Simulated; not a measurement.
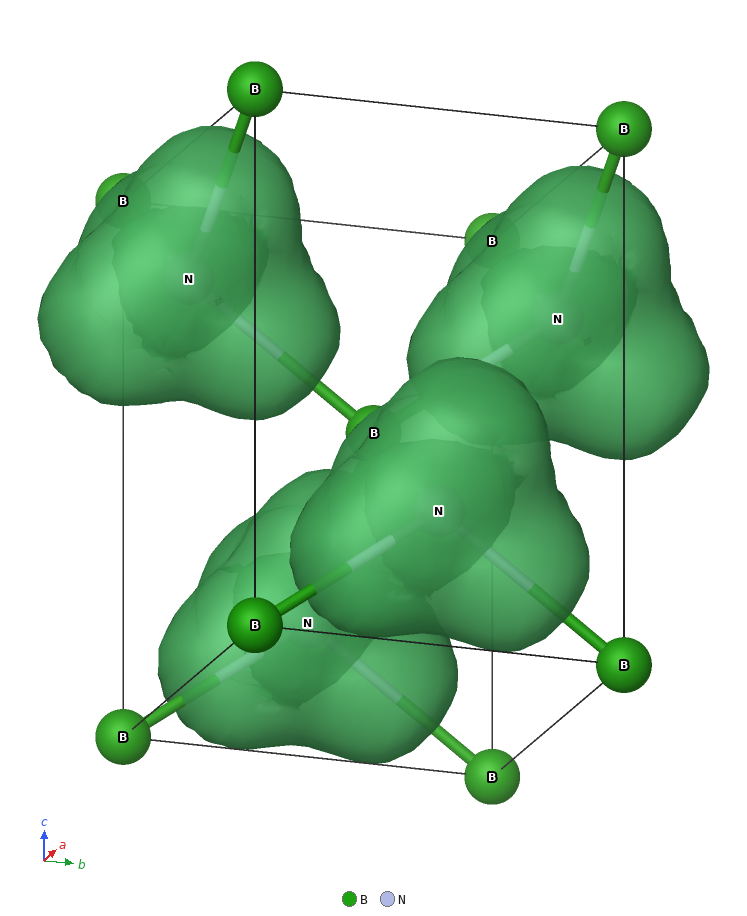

BN. Isosurface of the electron localisation function at 0.7 (green), seen at an oblique angle. Only the valence region is drawn (cores and ρ < 0.01 e/Å³ removed). Sticks mark near contacts.

Space group I-4m2; a structure from a database of computed crystals, not necessarily the ambient phase; changed on purpose from its base cell (strain +0.0150 x Voigt [0, 0, 1, 0, 0, 0], atoms carried along); computed pressure about −5 GPa in this cell.

Level of theory: DFT PBE, scalar-relativistic, plane waves, PAW.

Input

```
crystal:
  lattice:
    - [0.0, 1.8123485119, 1.8395337396]
    - [1.8123485119, 0.0, 1.8395337396]
    - [1.8123485119, 1.8123485119, 0.0]
  atoms:
    - { symbol: B, position: [0.0, 0.0, 0.0] }
    - { symbol: "N", position: [0.75, 0.75, 0.75] }
basis:
  ecutwfc: 420
kpoints:
  mp_grid: { grid: [12, 12, 12] }
hamiltonian:
  xc: pbe
scf:
  occupations: { method: gaussian, width: 0.05 }
output:
  forces: true
  stress: true
  eigenvalues: true
  write_density: true
  write_potential: true
  elf: true
  volumetric_format: npy
```

Run with:

```sh
dft run input.yaml --threads 1 --pin off --max-ram 2560MiB --backend cpu --events-out ev --progress --plain --runs-dir out
```

Below, planes, directions and counts refer to the conventional cell (a = 2.56 Å, b = 2.56 Å, c = 3.68 Å, α = 90.00°, β = 90.00°, γ = 90.00°).

Where are the electrons localised?

Answer. At this value the surface marks out two regions on N in which the atom's valence shell and bonds are merged, counted in one cell of 4 atoms. Any copies at cell faces, edges or corners count once.

Values along some short contacts:
B–N (1.58 Å): the ELF peaks at about 0.95 between the atoms, as expected for a polar covalent bond.

Does the calculation give a band gap?

Answer. It is gapped, with a Kohn–Sham gap of 4.3 eV at the computed k-points (the band edges may lie off the mesh, which would make the gap smaller).

The PBE single point behind this (2 atoms in its input) took 2.4 s of wall time on one thread of Arm Neoverse V2, with a peak memory of 0.28 GiB. The host was shared with other jobs. The program was a development build.
